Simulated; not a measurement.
System: Pt (space group Im-3m).

Method: plane-wave DFT, no spin polarisation; energies at scaled volumes of the given cell, shape and fractions fixed, counted from the fit's minimum, third-order Birch-Murnaghan fit. All runs: no spin polarisation.

k mesh 8×8×8; occupations Fermi–Dirac; smearing width 0.05 eV; potentials built-in PAW; wave cutoff 420 eV; density cutoff 1680 eV.

Predict the energy against volume, with one curve for each functional. The cases: PBE0; HSE06.

The fitted equilibrium volumes, smallest first, are HSE06 15.403, PBE0 15.419 Å³/atom. The fitted bulk moduli, smallest first, are HSE06 262.2, PBE0 263.2 GPa.

PBE0:
```json
{"volume (Å³/atom)": "14.95", "energy (meV/atom)": "12.56"}
{"volume (Å³/atom)": "15.27", "energy (meV/atom)": "1.27"}
{"volume (Å³/atom)": "15.59", "energy (meV/atom)": "1.43"}
{"volume (Å³/atom)": "15.90", "energy (meV/atom)": "11.69"}
{"volume (Å³/atom)": "16.22", "energy (meV/atom)": "30.77"}
{"volume (Å³/atom)": "16.54", "energy (meV/atom)": "57.54"}
{"volume (Å³/atom)": "16.86", "energy (meV/atom)": "91.00"}
```

HSE06:
```json
{"volume (Å³/atom)": "14.95", "energy (meV/atom)": "11.64"}
{"volume (Å³/atom)": "15.27", "energy (meV/atom)": "1.01"}
{"volume (Å³/atom)": "15.59", "energy (meV/atom)": "1.71"}
{"volume (Å³/atom)": "15.90", "energy (meV/atom)": "12.42"}
{"volume (Å³/atom)": "16.22", "energy (meV/atom)": "31.85"}
{"volume (Å³/atom)": "16.54", "energy (meV/atom)": "58.89"}
{"volume (Å³/atom)": "16.86", "energy (meV/atom)": "92.54"}
```

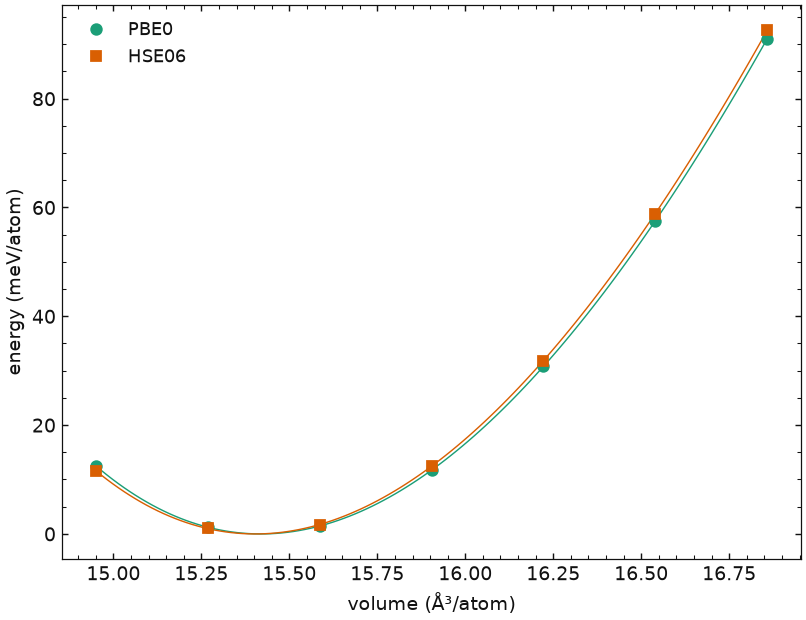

Caveats: coarse k mesh; spin-orbit coupling left out, heavy elements.

Wall times: HSE06 single point (7 runs), 11 to 18 s each on one NVIDIA H100 GPU, with 2 threads; PBE0 single point (7 runs), 11 to 14 s each on one NVIDIA H100 GPU, with 2 threads; PBE0 equation of state, 90 s on 2 threads; HSE06 equation of state, 95 s on 2 threads. They ran on 2 threads of AMD EPYC 7R13 (Zen 3), plus one NVIDIA H100 GPU for 14 of the runs. The times give a sense of scale, and aren't a controlled comparison. The hosts were shared, so the times are rough. The program was a development build.
